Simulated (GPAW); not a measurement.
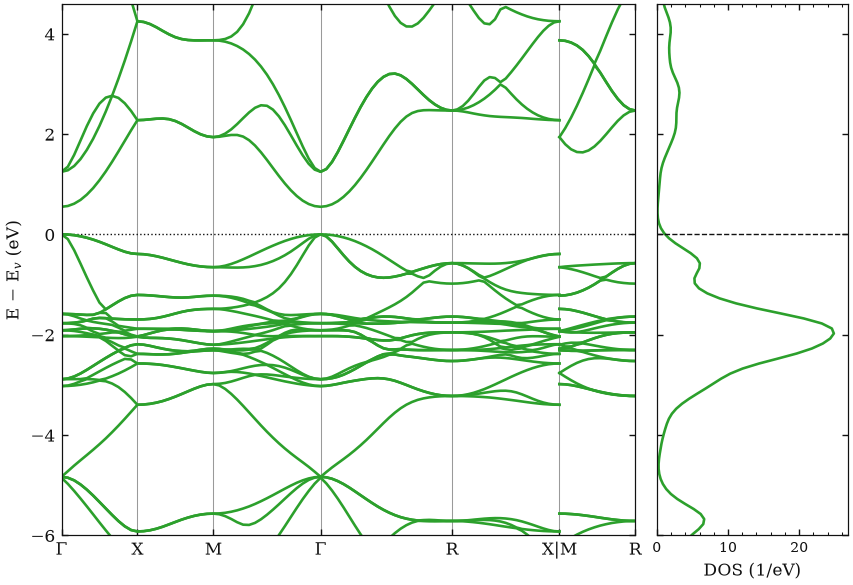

Band structure and density of states. Energies are counted from the top of the valence band. The DOS curve is built from the levels of the k mesh with Gaussians 0.55 eV wide, which also blur the band edges; ripples of that width can come from the mesh.

The material is Cu2O, space group Pn-3m (No. 224), 6 atoms in the cell; cubic a = 4.260 Å.

GPAW 26.7.0; RPBE, the program's PAW data sets (release 1.2.1) made for this functional, no spin polarisation, no spin-orbit coupling, 6×6×6 k mesh, 800 eV cutoff.

What does the band structure say about the gap?

Answer. The bands leave a gap. The gap along this path is 0.55 eV and direct: both edges lie at Γ.

How much do the top valence band and the lowest conduction band disperse along the path?

Answer. The top valence band spans 0.8 eV and the lowest conduction band 1.9 eV.

How many bands meet at the valence-band top?

Answer. Three bands meet at the valence-band top at Γ: it is triply degenerate (spin aside).

Where is the tallest peak of the filled states in the window?

Answer. Within the window shown, the tallest peak of the filled states lies 2.0 eV under the valence-band top, at about 25 states per eV and cell.

LDA, GGA and most meta-GGA functionals understate gaps. The cell is at 10 GPa in this functional.

Timing: the RPBE band structure behind this (6 atoms in its input) took 7.1 min of wall time on one thread of Arm Neoverse V1. The host was shared, so the time is rough.
